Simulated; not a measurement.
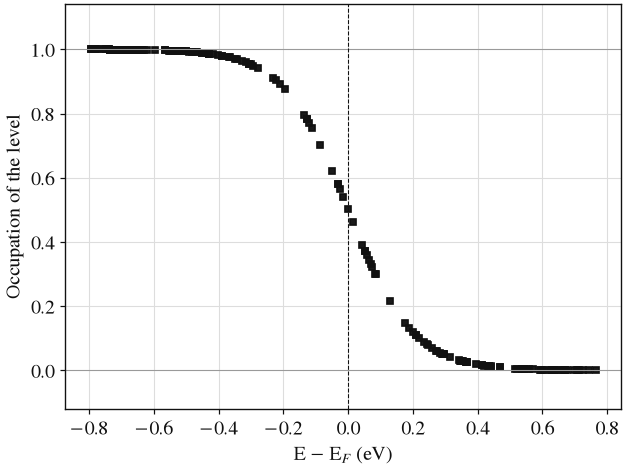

Occupations of the one-electron levels of the k mesh against their energy, from a run on ZnNi, space group P4/mmm, 4 atoms in the cell, with the program.

Which smearing scheme was used (Fermi-Dirac, Gaussian, Methfessel-Paxton or cold), and about what width?

Fermi-Dirac smearing with a width of 0.1 eV. The occupations stay between 0 and 1 and have long exponential tails; the slope at the Fermi level is 1/(4 × width).

The run behind this (4 atoms in its input) took 55 s on one thread of Arm Neoverse V2. The host was shared with other jobs. The program was a development build.
